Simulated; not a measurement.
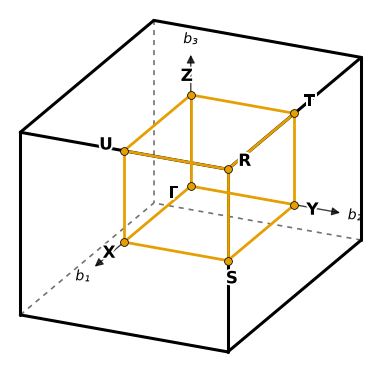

The figure shows the first Brillouin zone with its special points and a band path. Crystal: InHO₂, a calculation's input that goes back to an entry of the Crystallography Open Database (an earlier step may have relaxed or displaced it). Symmetry computed with spglib at a tolerance of 0.002 Å; standard conventional cell.

Labels and path follow the convention of Hinuma et al. (2017), as computed by seekpath; the arrows show the directions of the reciprocal primitive vectors b₁, b₂, b₃.

> Which Bravais lattice has this zone?

A primitive orthorhombic lattice (oP; extended symbol oP1). The zone is a parallelepiped in its combinatorial type: 6 faces (6 with 4 edges), 12 edges, 8 vertices.

> In which order does the conventional band path visit the special points?

Γ–X–S–Y–Γ–Z–U–R–T–Z | X–U | Y–T | S–R

Run time: the PBE single point behind this (8 atoms in its input) needed 24 s on one thread of Arm Neoverse V1, with a peak memory of 0.41 GiB. The host was shared, and the program was a development build.
